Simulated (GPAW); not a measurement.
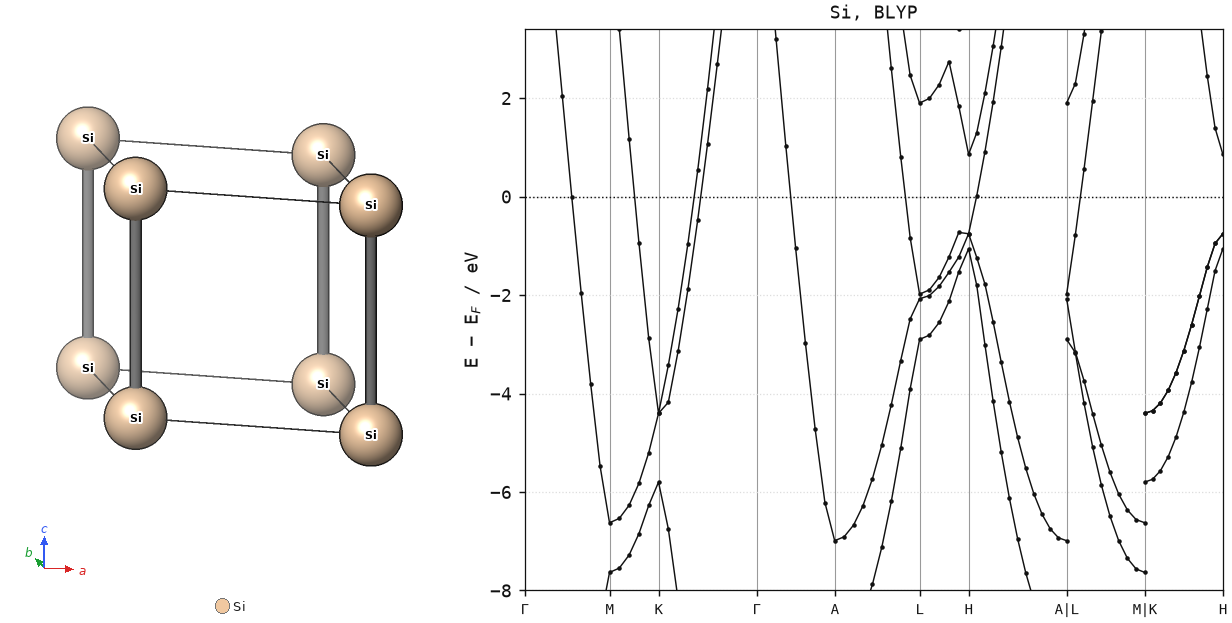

What does this figure show?

Band structure of Si, space group P6/mmm (No. 191), 1 atom in the cell (a = 2.621 Å, c = 2.466 Å (hexagonal axes)), beside the structure. GPAW 26.7.0; BLYP, PAW data sets generated in the run's folder for this functional, no spin polarisation, no spin-orbit coupling, 12×12×11 k mesh, 600 eV cutoff, Fermi-Dirac smearing of 0.05 eV. Energies are counted from the Fermi level.

A metal: 2 bands cross the Fermi level along this path. Bands cross the Fermi level on Γ–M, M–K, K–Γ, Γ–A, A–L, H–A and L–M, and not on L–H and K–H. At L the nearest levels lie 1.98 eV below and 1.90 eV above the Fermi level.

The cell is at 11 GPa in this functional. This isn't the form of Si at room conditions, which is diamond. Bands are joined in order of energy, so crossings between the computed points show as kinks or gaps.

Timing: the BLYP band structure behind this took 8.5 s on one thread of Arm Neoverse V2. The host was shared with other jobs, which can slow a run.
